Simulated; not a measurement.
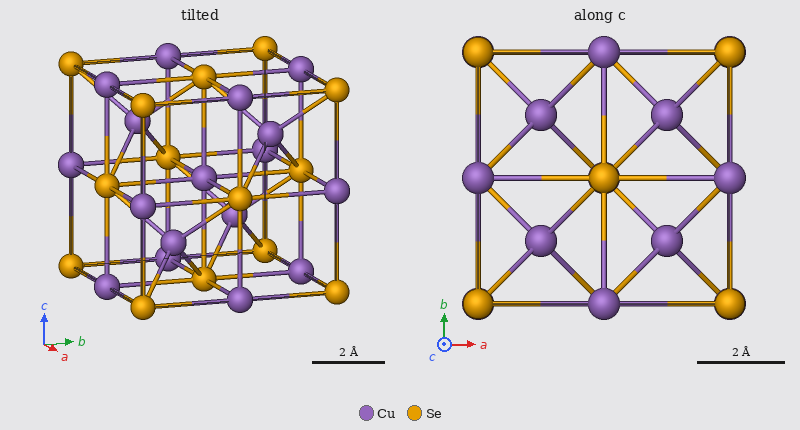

We look at a ball-and-stick model of the crystal slightly off an axis and along the c axis. The edges of the conventional unit cell are marked. Cell: a = 5.80 Å, b = 5.80 Å, c = 5.80 Å, α = 90.00°, β = 90.00°, γ = 90.00°.

It goes back to a structure as deposited in the Crystallography Open Database. Earlier steps of the study may have refined or changed the cell and positions. The program was used for an electronic-structure calculation on it.

Caption:

Composition: Cu$_{2}$Se. The symmetry is that of F-43m (No. 216), on a face-centred cubic lattice. It has 12 atoms to the cell (8 Cu, 4 Se). Se is surrounded by ten Cu at about 2.5 to 2.9 Å. Some metal-metal contacts may not be counted. The bonds build a three-dimensional framework.

All computed values are from DFT LDA, scalar-relativistic, plane waves, PAW. Settings: a basis cut at 420 eV, k-points about 0.16 Å⁻¹ apart, Gaussian smearing of 0.1 eV, no spin polarisation.

Classify it as metallic or gapped, with the value.

No gap: in this calculation bands cross the Fermi level.

What Bader charges do the atoms carry?

Cu +0.18 to +0.26 e; Se -0.44 e.

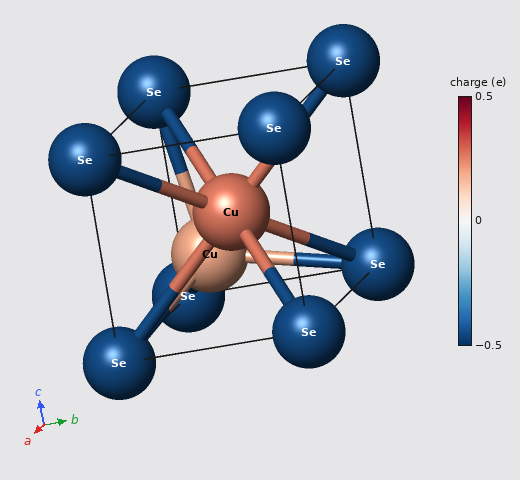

The atoms coloured by those charges. The run's cell of 3 atoms is drawn, so axes and origin can differ from the first picture.

Can this geometry be taken as optimised?

No. All forces vanish to within 0.01 eV/Å. The pressure is -8.7 GPa, so the cell would contract.

Cost: the LDA single point behind this (3 atoms in its input) took 67 s of wall time on one thread of Arm Neoverse V1, with a peak memory of 0.44 GiB. Launch command: `dft run input.yaml --threads 1 --pin off --max-ram 2560MiB --backend cpu --events-out ev --progress --plain --runs-dir out`. The host was shared, and the program was a development build.
